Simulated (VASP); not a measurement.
## Geometry relaxation, with input and output: BaWO₄ (part 1 of 4)

System: BaWO₄ (C2/c, 12 atoms in the cell).
Method: Kohn-Sham DFT of a periodic cell, r2SCAN, VASP PAW PBE potentials, recommended (VASP 6.6.1).

The structure derives from a Materials Project entry. The run did not end well.

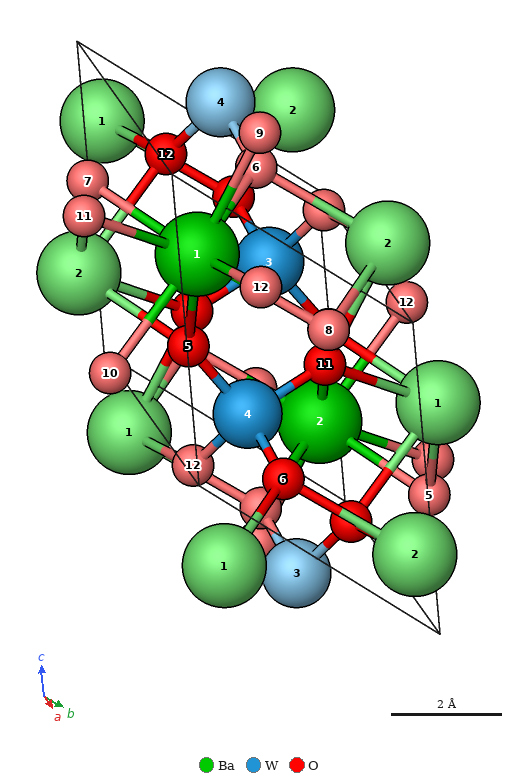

Figure 1. The starting structure (ball-and-stick view of the cell of the calculation, seen at an oblique angle; neighbours outside the cell are drawn fainter; atoms are numbered from 1 in the order of the input).

**INCAR**
```
SYSTEM = BaWO4
PREC = Accurate
ENCUT = 600
EDIFF = 1E-6
ISMEAR = 0
SIGMA = 0.03
LREAL = .FALSE.
LASPH = .TRUE.
NELM = 80
ALGO = Normal
ISIF = 3
LWAVE = .FALSE.
LCHARG = .FALSE.
METAGGA = R2SCAN
LMIXTAU = .TRUE.
IBRION = 2
NSW = 90
EDIFFG = -0.01
PSTRESS = 75.0
KPAR = 4
```

**KPOINTS**
```
Automatic mesh
0
G
  6 6 8
  0 0 0
```

**POSCAR**
```
BaWO4
1.0
    4.0614990892     -6.3659820000      0.0000000000
    4.0614990892      6.3659820000      0.0000000000
   -4.0080547132      0.0000000000      4.0643706322
Ba W O
2 2 8
Direct
    0.8737020000      0.1262980000      0.7500000000
    0.1262980000      0.8737020000      0.2500000000
    0.3789570000      0.6210430000      0.7500000000
    0.6210430000      0.3789570000      0.2500000000
    0.5675840000      0.1645340000      0.3419470000
    0.8354660000      0.4324160000      0.1580530000
    0.4324160000      0.8354660000      0.6580530000
    0.1645340000      0.5675840000      0.8419470000
    0.2310460000      0.3172230000      0.3836740000
    0.6827770000      0.7689540000      0.1163260000
    0.7689540000      0.6827770000      0.6163260000
    0.3172230000      0.2310460000      0.8836740000
```

Run on 4 threads of Intel Xeon (Sapphire Rapids), 64 GiB of memory available, shared host.

Command:
```bash
cat potpaw_PBE.64/Ba_sv/POTCAR potpaw_PBE.64/W_sv/POTCAR potpaw_PBE.64/O/POTCAR > POTCAR
mpirun -np 4 vasp_std > vasp.out
```

**OSZICAR**
```
N       E                     dE             d eps       ncg     rms          rms(c)
DAV:   1     0.857591048621E+03    0.85759E+03   -0.57870E+04 10866   0.187E+03
DAV:   2    -0.202831666444E+03   -0.10604E+04   -0.10253E+04 12747   0.464E+02
DAV:   3    -0.287063768127E+03   -0.84232E+02   -0.83818E+02 12694   0.133E+02
DAV:   4    -0.289428544748E+03   -0.23648E+01   -0.23588E+01 13660   0.215E+01
DAV:   5    -0.289495741366E+03   -0.67197E-01   -0.67162E-01 14228   0.313E+00    0.716E+01
DAV:   6    -0.248797894690E+03    0.40698E+02   -0.11926E+02 14616   0.532E+01    0.146E+01
DAV:   7    -0.235534955001E+03    0.13263E+02   -0.18756E+01 11662   0.176E+01    0.132E+01
DAV:   8    -0.238885357938E+03   -0.33504E+01   -0.38534E+00 11860   0.103E+01    0.198E+00
DAV:   9    -0.235838959565E+03    0.30464E+01   -0.11614E+00 11050   0.663E+00    0.101E+00
DAV:  10    -0.237131876341E+03   -0.12929E+01   -0.81586E-01 11174   0.532E+00    0.291E-01
DAV:  11    -0.237130716356E+03    0.11600E-02   -0.28733E-02 12952   0.763E-01    0.301E-01
DAV:  12    -0.237144488534E+03   -0.13772E-01   -0.19611E-02 12127   0.983E-01    0.624E-02
DAV:  13    -0.237139266032E+03    0.52225E-02   -0.58795E-03 11706   0.538E-01    0.388E-02
DAV:  14    -0.237145302027E+03   -0.60360E-02   -0.31101E-03 11437   0.393E-01    0.263E-02
DAV:  15    -0.237145573363E+03   -0.27134E-03   -0.21534E-04 11859   0.899E-02    0.869E-03
DAV:  16    -0.237145697267E+03   -0.12390E-03   -0.11265E-04 11569   0.636E-02    0.829E-03
DAV:  17    -0.237145695096E+03    0.21707E-05   -0.10972E-05 11020   0.212E-02    0.478E-03
DAV:  18    -0.237145696485E+03   -0.13892E-05   -0.69093E-06 10932   0.181E-02    0.265E-03
DAV:  19    -0.237145699069E+03   -0.25840E-05   -0.62140E-06 10978   0.163E-02    0.106E-03
DAV:  20    -0.237145700233E+03   -0.11637E-05   -0.41450E-07  7412   0.471E-03    0.479E-04
DAV:  21    -0.237145700258E+03   -0.25220E-07   -0.72744E-08  7288   0.176E-03
   1 F= -.22730727E+03 E0= -.22730727E+03  d E =-.227307E+03
       N       E                     dE             d eps       ncg     rms          rms(c)
DAV:   1    -0.256556244190E+03   -0.19411E+02   -0.89088E+02 11996   0.189E+02    0.976E+01
DAV:   2    -0.234778188870E+03    0.21778E+02   -0.77630E+01 10920   0.467E+01    0.350E+01
DAV:   3    -0.230806506364E+03    0.39717E+01   -0.17059E+01 13064   0.219E+01    0.551E+00
DAV:   4    -0.229988875785E+03    0.81763E+00   -0.35728E+00 11799   0.108E+01    0.444E+00
DAV:   5    -0.230465041636E+03   -0.47617E+00   -0.51674E-01 11297   0.470E+00    0.344E+00
DAV:   6    -0.230199334729E+03    0.26571E+00   -0.26618E-01 12144   0.309E+00    0.106E+00
DAV:   7    -0.230529064924E+03   -0.32973E+00   -0.28158E-01 10457   0.379E+00    0.592E-01
DAV:   8    -0.230546028762E+03   -0.16964E-01   -0.35614E-02 11240   0.137E+00    0.146E-01
DAV:   9    -0.230546831952E+03   -0.80319E-03   -0.22189E-03 13878   0.304E-01    0.857E-02
DAV:  10    -0.230547273876E+03   -0.44192E-03   -0.54341E-04 12140   0.152E-01    0.487E-02
DAV:  11    -0.230547329848E+03   -0.55972E-04   -0.80537E-04 10947   0.221E-01    0.326E-02
DAV:  12    -0.230547803221E+03   -0.47337E-03   -0.26271E-04 11120   0.121E-01    0.292E-03
DAV:  13    -0.230547801099E+03    0.21220E-05   -0.81673E-06 10989   0.235E-02    0.385E-03
DAV:  14    -0.230547806654E+03   -0.55550E-05   -0.16673E-06  7244   0.108E-02    0.155E-03
DAV:  15    -0.230547806315E+03    0.33967E-06   -0.29937E-07  6914   0.385E-03
   2 F= -.22264652E+03 E0= -.22264652E+03  d E =0.466076E+01
       N       E                     dE             d eps       ncg     rms          rms(c)
DAV:   1    -0.247750177675E+03   -0.17202E+02   -0.47678E+02 11827   0.151E+02    0.588E+01
DAV:   2    -0.239560528808E+03    0.81896E+01   -0.33142E+01 11405   0.328E+01    0.264E+01
DAV:   3    -0.237842328890E+03    0.17182E+01   -0.19744E+01 11731   0.187E+01    0.463E+00
DAV:   4    -0.237190657202E+03    0.65167E+00   -0.16778E+00 11200   0.632E+00    0.181E+00
DAV:   5    -0.237207636502E+03   -0.16979E-01   -0.89755E-01 12434   0.392E+00    0.144E+00
DAV:   6    -0.237193016951E+03    0.14620E-01   -0.10289E-01 12616   0.210E+00    0.473E-01
DAV:   7    -0.237150201745E+03    0.42815E-01   -0.12268E-01 10493   0.216E+00    0.689E-01
DAV:   8    -0.237210216228E+03   -0.60014E-01   -0.67804E-02 10448   0.177E+00    0.846E-02
DAV:   9    -0.237229189588E+03   -0.18973E-01   -0.71275E-03 11518   0.582E-01    0.552E-02
DAV:  10    -0.237230073417E+03   -0.88383E-03   -0.48546E-04 11394   0.167E-01    0.354E-02
DAV:  11    -0.237230052592E+03    0.20825E-04   -0.21299E-04 11594   0.105E-01    0.128E-02
DAV:  12    -0.237230211692E+03   -0.15910E-03   -0.84478E-05 11440   0.746E-02    0.391E-03
DAV:  13    -0.237230212291E+03   -0.59872E-06   -0.64157E-06 11003   0.203E-02
   3 F= -.22795300E+03 E0= -.22795300E+03  d E =-.645730E+00
       N       E                     dE             d eps       ncg     rms          rms(c)
DAV:   1    -0.237209794508E+03    0.20417E-01   -0.17269E-01 12328   0.267E+00    0.110E+00
DAV:   2    -0.237205786405E+03    0.40081E-02   -0.11344E-02 11211   0.583E-01    0.426E-01
DAV:   3    -0.237205129118E+03    0.65729E-03   -0.47906E-03 12252   0.327E-01    0.730E-02
DAV:   4    -0.237205034495E+03    0.94623E-04   -0.10588E-03 11372   0.168E-01    0.388E-02
DAV:   5    -0.237205175020E+03   -0.14053E-03   -0.76463E-05 12618   0.499E-02    0.292E-02
DAV:   6    -0.237205180751E+03   -0.57305E-05   -0.46179E-05 11275   0.326E-02    0.802E-03
DAV:   7    -0.237205185752E+03   -0.50014E-05   -0.47214E-05 10502   0.400E-02    0.112E-02
DAV:   8    -0.237205202984E+03   -0.17232E-04   -0.14073E-05  9860   0.243E-02    0.169E-03
DAV:   9    -0.237205205129E+03   -0.21447E-05   -0.95761E-07  7224   0.750E-03    0.603E-04
DAV:  10    -0.237205205137E+03   -0.81236E-08   -0.42142E-07  6459   0.462E-03
   4 F= -.22795583E+03 E0= -.22795583E+03  d E =-.648559E+00
       N       E                     dE             d eps       ncg     rms          rms(c)
DAV:   1    -0.238741731996E+03   -0.15365E+01   -0.10791E+02 10402   0.571E+01    0.911E+00
DAV:   2    -0.237220606678E+03    0.15211E+01   -0.47409E+00 11648   0.120E+01    0.341E+00
DAV:   3    -0.237057719332E+03    0.16289E+00   -0.10871E+00 11745   0.508E+00    0.280E+00
DAV:   4    -0.236826956190E+03    0.23076E+00   -0.22538E-01 10821   0.316E+00    0.191E+00
DAV:   5    -0.237050316656E+03   -0.22336E+00   -0.10143E-01 10260   0.236E+00    0.525E-01
DAV:   6    -0.237014138214E+03    0.36178E-01   -0.49573E-02 10586   0.155E+00    0.219E-01
DAV:   7    -0.237047005905E+03   -0.32868E-01   -0.62944E-03 11579   0.552E-01    0.143E-01
DAV:   8    -0.237063165009E+03   -0.16159E-01   -0.70254E-03 10688   0.650E-01    0.106E-01
DAV:   9    -0.237063542330E+03   -0.37732E-03   -0.94901E-04 11649   0.174E-01    0.471E-02
DAV:  10    -0.237063604355E+03   -0.62025E-04   -0.86840E-05 11699   0.675E-02    0.357E-02
DAV:  11    -0.237063597524E+03    0.68311E-05   -0.24477E-05 10786   0.409E-02    0.122E-02
DAV:  12    -0.237063622885E+03   -0.25361E-04   -0.15055E-05 10687   0.331E-02    0.728E-03
DAV:  13    -0.237063626061E+03   -0.31763E-05   -0.24995E-06  8222   0.122E-02    0.427E-03
DAV:  14    -0.237063625742E+03    0.31903E-06   -0.97875E-07  7236   0.683E-03
   5 F= -.22822688E+03 E0= -.22822688E+03  d E =-.271047E+00
       N       E                     dE             d eps       ncg     rms          rms(c)
DAV:   1    -0.237071648163E+03   -0.80221E-02   -0.70430E+00 10578   0.147E+01    0.234E+00
DAV:   2    -0.236986777706E+03    0.84870E-01   -0.28999E-01 11108   0.306E+00    0.919E-01
DAV:   3    -0.236971831927E+03    0.14946E-01   -0.76009E-02 11745   0.125E+00    0.668E-01
DAV:   4    -0.236969421590E+03    0.24103E-02   -0.93355E-03 11083   0.601E-01    0.560E-01
DAV:   5    -0.236971117705E+03   -0.16961E-02   -0.39408E-03 11648   0.433E-01    0.159E-01
DAV:   6    -0.236970500045E+03    0.61766E-03   -0.26640E-03 10442   0.344E-01    0.496E-02
DAV:   7    -0.236971421533E+03   -0.92149E-03   -0.21666E-04 11714   0.842E-02    0.316E-02
DAV:   8    -0.236972060820E+03   -0.63929E-03   -0.55443E-04 10496   0.169E-01    0.281E-02
DAV:   9    -0.236972116399E+03   -0.55579E-04   -0.61414E-05 11638   0.498E-02    0.140E-02
DAV:  10    -0.236972115223E+03    0.11762E-05   -0.42179E-06 10593   0.112E-02    0.935E-03
DAV:  11    -0.236972116275E+03   -0.10525E-05   -0.99784E-07  7193   0.759E-03    0.559E-03
DAV:  12    -0.236972115876E+03    0.39883E-06   -0.51575E-07  6727   0.530E-03
   6 F= -.22823852E+03 E0= -.22823852E+03  d E =-.282693E+00
       N       E                     dE             d eps       ncg     rms          rms(c)
DAV:   1    -0.236850746431E+03    0.12137E+00   -0.55629E+00 10896   0.181E+01    0.258E+00
DAV:   2    -0.236879420184E+03   -0.28674E-01   -0.74530E-01 10279   0.431E+00    0.120E+00
DAV:   3    -0.236872803125E+03    0.66171E-02   -0.37198E-02 11760   0.122E+00    0.416E-01
DAV:   4    -0.236872491277E+03    0.31185E-03   -0.85020E-03 11626   0.588E-01    0.270E-01
DAV:   5    -0.236873578780E+03   -0.10875E-02   -0.18414E-03 11693   0.349E-01    0.150E-01
DAV:   6    -0.236873440764E+03    0.13802E-03   -0.11963E-03 12400   0.201E-01    0.433E-02
DAV:   7    -0.236873769036E+03   -0.32827E-03   -0.66740E-04 11340   0.186E-01    0.247E-02
DAV:   8    -0.236873859525E+03   -0.90489E-04   -0.23138E-04 11446   0.109E-01    0.103E-02
DAV:   9    -0.236873963499E+03   -0.10397E-03   -0.21899E-05 11613   0.355E-02    0.563E-03
DAV:  10    -0.236873969865E+03   -0.63663E-05   -0.11998E-05 11088   0.230E-02    0.256E-03
DAV:  11    -0.236873971053E+03   -0.11875E-05   -0.24999E-06  8271   0.118E-02    0.181E-03
DAV:  12    -0.236873970661E+03    0.39153E-06   -0.94298E-07  7123   0.777E-03
   7 F= -.22820418E+03 E0= -.22820418E+03  d E =0.343433E-01
       N       E                     dE             d eps       ncg     rms          rms(c)
DAV:   1    -0.236946367530E+03   -0.72396E-01   -0.33133E+00 11275   0.140E+01    0.199E+00
DAV:   2    -0.236964764566E+03   -0.18397E-01   -0.44651E-01 10287   0.334E+00    0.924E-01
DAV:   3    -0.236959908833E+03    0.48557E-02   -0.20702E-02 11757   0.927E-01    0.321E-01
DAV:   4    -0.236959896169E+03    0.12664E-04   -0.54034E-03 11605   0.464E-01    0.197E-01
DAV:   5    -0.236960422995E+03   -0.52683E-03   -0.12657E-03 11688   0.295E-01    0.108E-01
DAV:   6    -0.236960398970E+03    0.24026E-04   -0.85646E-04 12161   0.174E-01    0.366E-02
DAV:   7    -0.236960667669E+03   -0.26870E-03   -0.37821E-04 11394   0.140E-01    0.191E-02
DAV:   8    -0.236960658041E+03    0.96278E-05   -0.12615E-04 11571   0.799E-02    0.832E-03
DAV:   9    -0.236960736910E+03   -0.78869E-04   -0.18494E-05 11090   0.325E-02    0.482E-03
DAV:  10    -0.236960739504E+03   -0.25943E-05   -0.83696E-06 11079   0.196E-02    0.205E-03
DAV:  11    -0.236960740115E+03   -0.61025E-06   -0.16498E-06  7255   0.954E-03
   8 F= -.22824181E+03 E0= -.22824181E+03  d E =-.328359E-02
       N       E                     dE             d eps       ncg     rms          rms(c)
DAV:   1    -0.236957182046E+03    0.35575E-02   -0.96341E-01 10146   0.472E+00    0.388E-01
DAV:   2    -0.236957705691E+03   -0.52365E-03   -0.19689E-02 11725   0.680E-01    0.184E-01
DAV:   3    -0.236957189770E+03    0.51592E-03   -0.11952E-03 11608   0.249E-01    0.574E-02
DAV:   4    -0.236956992363E+03    0.19741E-03   -0.12788E-03 11001   0.223E-01    0.179E-02
DAV:   5    -0.236957632804E+03   -0.64044E-03   -0.24267E-04 11070   0.108E-01    0.107E-02
DAV:   6    -0.236957586808E+03    0.45996E-04   -0.20715E-05 11261   0.251E-02    0.627E-03
DAV:   7    -0.236957642200E+03   -0.55393E-04   -0.14357E-05 10517   0.258E-02    0.232E-03
DAV:   8    -0.236957643499E+03   -0.12983E-05   -0.14220E-06  7502   0.808E-03    0.132E-03
DAV:   9    -0.236957645506E+03   -0.20072E-05   -0.76905E-07  6926   0.612E-03    0.714E-04
DAV:  10    -0.236957645320E+03    0.18582E-06   -0.17836E-07  6257   0.286E-03
   9 F= -.22824502E+03 E0= -.22824502E+03  d E =-.321557E-02
       N       E                     dE             d eps       ncg     rms          rms(c)
DAV:   1    -0.236947324384E+03    0.10321E-01   -0.27675E+00 10146   0.799E+00    0.658E-01
DAV:   2    -0.236948733428E+03   -0.14090E-02   -0.56771E-02 11720   0.115E+00    0.311E-01
DAV:   3    -0.236947324140E+03    0.14093E-02   -0.33990E-03 11586   0.423E-01    0.965E-02
DAV:   4    -0.236946743861E+03    0.58028E-03   -0.36307E-03 11010   0.375E-01    0.299E-02
DAV:   5    -0.236948567766E+03   -0.18239E-02   -0.72548E-04 11047   0.186E-01    0.177E-02
DAV:   6    -0.236948448062E+03    0.11970E-03   -0.61221E-05 11945   0.429E-02    0.104E-02
DAV:   7    -0.236948580922E+03   -0.13286E-03   -0.30375E-05 10553   0.369E-02    0.410E-03
DAV:   8    -0.236948590401E+03   -0.94794E-05   -0.68788E-06 10984   0.167E-02    0.192E-03
DAV:   9    -0.236948594136E+03   -0.37351E-05   -0.14864E-06  7229   0.936E-03    0.110E-03
DAV:  10    -0.236948593448E+03    0.68857E-06   -0.61348E-07  7060   0.532E-03
  10 F= -.22824666E+03 E0= -.22824666E+03  d E =-.485257E-02
       N       E                     dE             d eps       ncg     rms          rms(c)
DAV:   1    -0.236954537824E+03   -0.59437E-02   -0.15764E-01 10400   0.206E+00    0.256E-01
DAV:   2    -0.236954612392E+03   -0.74568E-04   -0.40326E-03 11374   0.324E-01    0.103E-01
DAV:   3    -0.236954472636E+03    0.13976E-03   -0.32741E-04 11458   0.118E-01    0.259E-02
DAV:   4    -0.236954494942E+03   -0.22306E-04   -0.21268E-04 10925   0.914E-02    0.867E-03
DAV:   5    -0.236954554766E+03   -0.59824E-04   -0.46788E-05 10914   0.468E-02    0.505E-03
DAV:   6    -0.236954542616E+03    0.12150E-04   -0.15285E-05 10914   0.240E-02    0.303E-03
DAV:   7    -0.236954555493E+03   -0.12878E-04   -0.25368E-06  8076   0.108E-02    0.167E-03
DAV:   8    -0.236954555904E+03   -0.41102E-06   -0.66701E-07  7057   0.571E-03
  11 F= -.22824773E+03 E0= -.22824773E+03  d E =-.106579E-02
       N       E                     dE             d eps       ncg     rms          rms(c)
DAV:   1    -0.236967017548E+03   -0.12462E-01   -0.89399E-01 10450   0.491E+00    0.606E-01
DAV:   2    -0.236967556125E+03   -0.53858E-03   -0.22897E-02 11373   0.772E-01    0.247E-01
DAV:   3    -0.236966768899E+03    0.78723E-03   -0.19008E-03 11446   0.282E-01    0.627E-02
DAV:   4    -0.236966939401E+03   -0.17050E-03   -0.11671E-03 10926   0.213E-01    0.204E-02
DAV:   5    -0.236967236189E+03   -0.29679E-03   -0.24702E-04 11016   0.107E-01    0.119E-02
DAV:   6    -0.236967176284E+03    0.59905E-04   -0.87670E-05 11578   0.572E-02    0.718E-03
DAV:   7    -0.236967247567E+03   -0.71283E-04   -0.14972E-05 10584   0.255E-02    0.398E-03
DAV:   8    -0.236967250031E+03   -0.24644E-05   -0.33410E-06  9641   0.119E-02    0.178E-03
DAV:   9    -0.236967256066E+03   -0.60344E-05   -0.33909E-06  9349   0.133E-02    0.107E-03
DAV:  10    -0.236967255404E+03    0.66181E-06   -0.74386E-07  6735   0.636E-03
  12 F= -.22824876E+03 E0= -.22824876E+03  d E =-.209492E-02
       N       E                     dE             d eps       ncg     rms          rms(c)
DAV:   1    -0.236967558445E+03   -0.30238E-03   -0.65755E-03 10156   0.470E-01    0.482E-02
DAV:   2    -0.236967557558E+03    0.88682E-06   -0.22269E-04 11409   0.780E-02    0.315E-02
DAV:   3    -0.236967553030E+03    0.45279E-05   -0.22565E-05 11738   0.308E-02    0.651E-03
DAV:   4    -0.236967553428E+03   -0.39747E-06   -0.67584E-06 10853   0.183E-02
  13 F= -.22824906E+03 E0= -.22824906E+03  d E =-.301302E-03
       N       E                     dE             d eps       ncg     rms          rms(c)
DAV:   1    -0.236968330642E+03   -0.77761E-03   -0.59140E-02 10150   0.141E+00    0.144E-01
DAV:   2    -0.236968315139E+03    0.15502E-04   -0.19884E-03 11500   0.234E-01    0.943E-02
DAV:   3    -0.236968268949E+03    0.46190E-04   -0.20987E-04 11732   0.961E-02    0.192E-02
DAV:   4    -0.236968273021E+03   -0.40722E-05   -0.75081E-05 11566   0.610E-02    0.749E-03
DAV:   5    -0.236968277904E+03   -0.48827E-05   -0.31873E-05 11456   0.397E-02    0.491E-03
DAV:   6    -0.236968283949E+03   -0.60447E-05   -0.11678E-05 10716   0.229E-02    0.229E-03
DAV:   7    -0.236968285870E+03   -0.19217E-05   -0.88992E-07  7403   0.607E-03    0.586E-04
DAV:   8    -0.236968285790E+03    0.80330E-07   -0.22852E-07  6893   0.326E-03
```

The r2SCAN cell relaxation behind this (12 atoms in its input) was stopped at its time limit after 3.4 h of wall time on 4 MPI ranks of Intel Xeon Platinum 8488C (Sapphire Rapids). The machine was shared with other jobs, which can slow a run.
